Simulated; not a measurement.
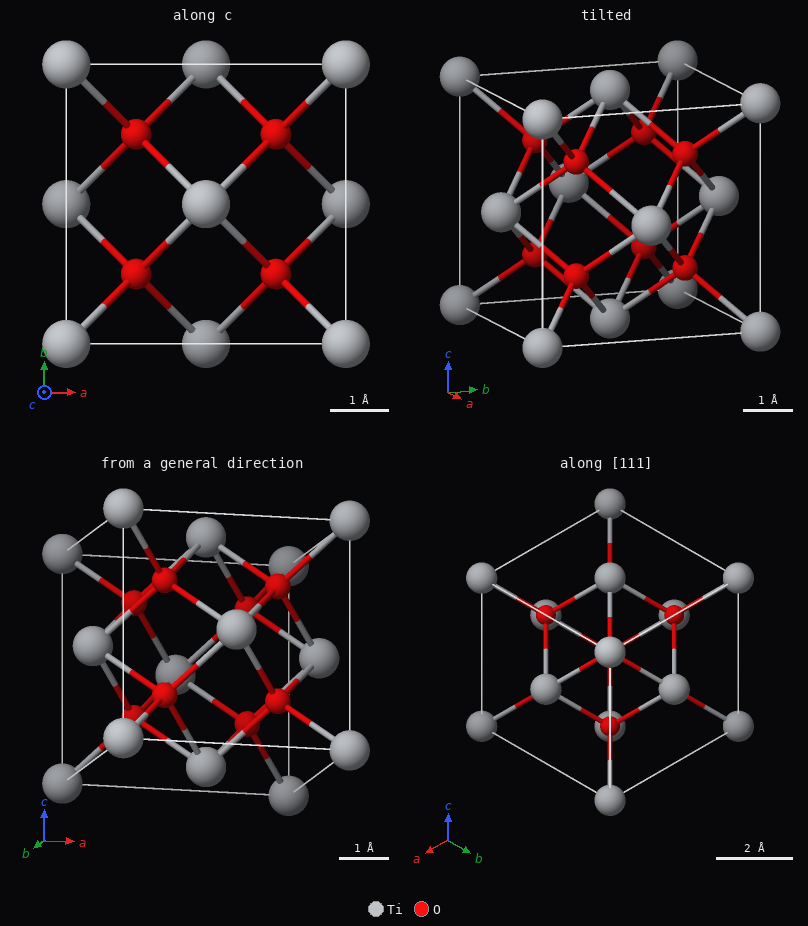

View along the c axis, slightly off an axis, from a general direction and along [111], drawn as a ball-and-stick model. Thin lines show the conventional unit cell, with boundary atoms drawn in all their periodic places.

Cell parameters: a = 4.830 Å, b = 4.830 Å, c = 4.830 Å, α = 90.00°, β = 90.00°, γ = 90.00°.

**Find the formula by counting the atoms in the cell.**

TiO2. The cell holds 4 Ti, 8 O, counting shared atoms by their share.

**What lattice type does the structure have?**

Face-centred cubic.

**What is the Hermann-Mauguin symbol of the space group?**

Fm-3m (No. 225), with Ti on 4a and O on 8c.

**Which known structure type is this?**

Fluorite (CaF₂ type).

**What lies around O?**

Each O has four Ti in a tetrahedral arrangement at about 2.1 Å.

**How far does the bonding extend?**

The bonds build a three-dimensional framework.

Origin of the cell: a structure listed in the Materials Project, with elements exchanged, so it need not be a known form of the compound. Earlier steps of the study may have refined or changed the cell and positions. It went into a calculation with the program.

The run behind this (3 atoms in its input, 2 SCF iterations) needed 1.2 s of wall time on one thread of Intel Xeon 6975P-C (Granite Rapids), with a peak memory of 0.33 GiB. Launch command: `dft run input.yaml --threads 1 --pin off --max-ram 2560MiB --backend cpu --events-out ev --progress --plain --runs-dir out`. The host was shared with other jobs. The program was a development build.
